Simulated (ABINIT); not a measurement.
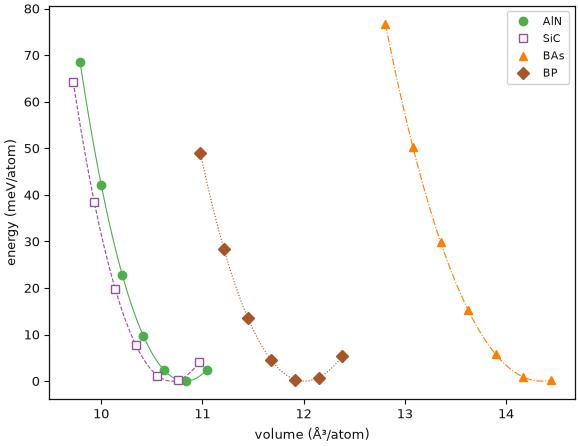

Plotted: energy against volume, with one curve for each compound, for AlN, BAs, BP and SiC (all in space group F-43m (No. 216)).

Computed with ABINIT 10.8.3: plane-wave DFT, no spin polarisation; energies at scaled volumes of the given cell, shape and fractions fixed, counted from the fit's minimum, third-order Birch-Murnaghan fit. Level: rPW86PBE.

k mesh 10×10×10; occupations Fermi–Dirac; smearing width 0.05 eV; potentials JTH PAW PBE v2.0.

Settings that differ: AlN: wave cutoff 680 eV; SiC: wave cutoff 544 eV; BAs: wave cutoff 408 eV; BP: wave cutoff 544 eV.

Order the curves by fitted equilibrium volume, smallest first.

SiC 10.698, AlN 10.829, BP 12.009, BAs 14.351 Å³/atom.

Order the curves by fitted bulk modulus, smallest first.

BAs 122.3, BP 154.6, AlN 186.7, SiC 199.9 GPa.

Keep in mind: pressures at fixed basis lie under the slope of the energies; the cutoff is too low for a sound stress, which is left out (AlN).

Cost: 4 timed runs behind this (rPW86PBE equation of state; inputs of 2 atoms) took 61 to 86 s of wall time each, on one thread of Arm Neoverse V1 or Arm Neoverse V2. Launch command: `abinit run.abi > log 2>&1`. The hosts were shared, so the times are rough.
